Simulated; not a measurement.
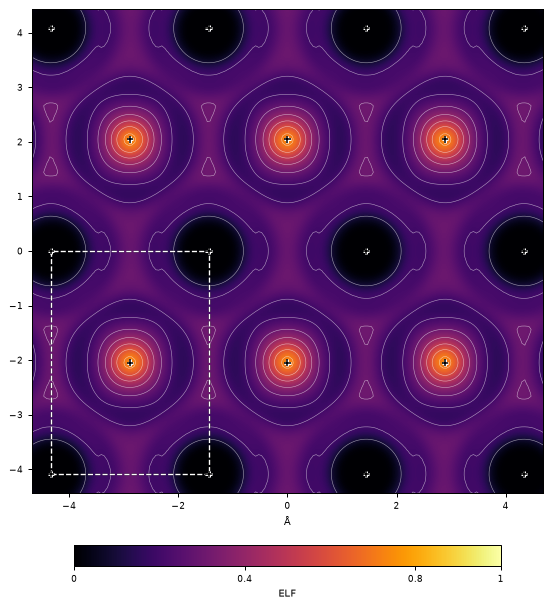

The ELF on a plane through atoms (crosses mark nuclei in the plane).

Method: DFT PBE, scalar-relativistic, plane waves, PAW.

Candidates:
A. ZnO, a = 3.28 Å, b = 3.28 Å, c = 5.29 Å, α = 90.00°, β = 90.00°, γ = 120.00°. Space group P6₃mc; a cell that goes back to a database of computed crystals (as listed there, or changed since), not necessarily the ambient phase.
B. ZnNi, a = 2.89 Å, b = 2.89 Å, c = 2.89 Å, α = 90.00°, β = 90.00°, γ = 90.00°. Space group Pm-3m; the program warned that a starting moment wasn't kept; spin-polarised, but the moments vanished.

### Which system is this?

Candidate B: ZnNi on the (110) plane of the conventional cell, which holds Zn and Ni. Zn–Ni (2.50 Å): the ELF is about 0.25 at the midpoint; no shared electron pair shows on this line.

Run times: of two timed runs behind this (PBE cell relaxation; inputs of 2 to 4 atoms), the shorter took 13 s of wall time and the longer 41 s, on 1 to 4 threads of Arm Neoverse V1. The hosts were shared, so the times are rough. The program was a development build.
